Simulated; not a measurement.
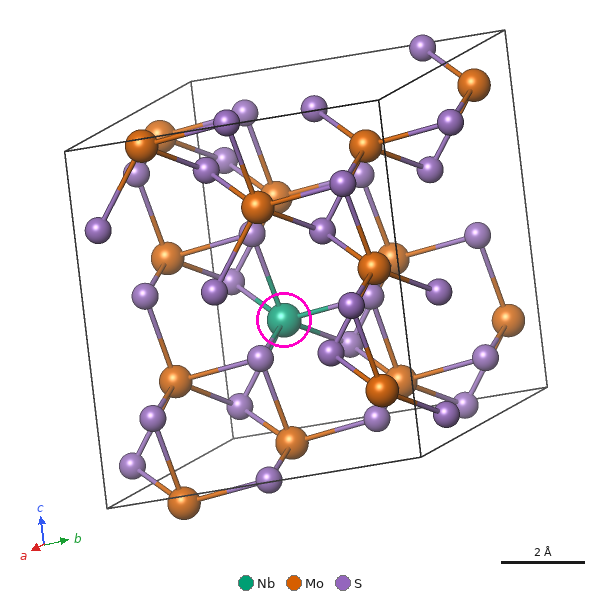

The crystal in a ball-and-stick representation, seen slightly off an axis. The wireframe shows the supercell. The host is MoS2, in a cell of 39 sites, and the cell carries a charge of -1. A ring marks the defect's site.

Question: Where does the cell differ from the host, and how?

Answer: Niobium on a molybdenum site (a substitutional impurity). It is bonded to six S in a trigonal prismatic arrangement at about 2.5 Å. Some metal-metal contacts may not be counted.

The atoms were relaxed in the host's cell with DFT PBE, scalar-relativistic, plane waves, PAW.

Timing: the PBE relaxation behind this (39 atoms in its input) took 77 s of wall time on 4 threads of Arm Neoverse V1, with a peak memory of 2 GiB. The machine was shared, so the time is rough. The program was a development build.
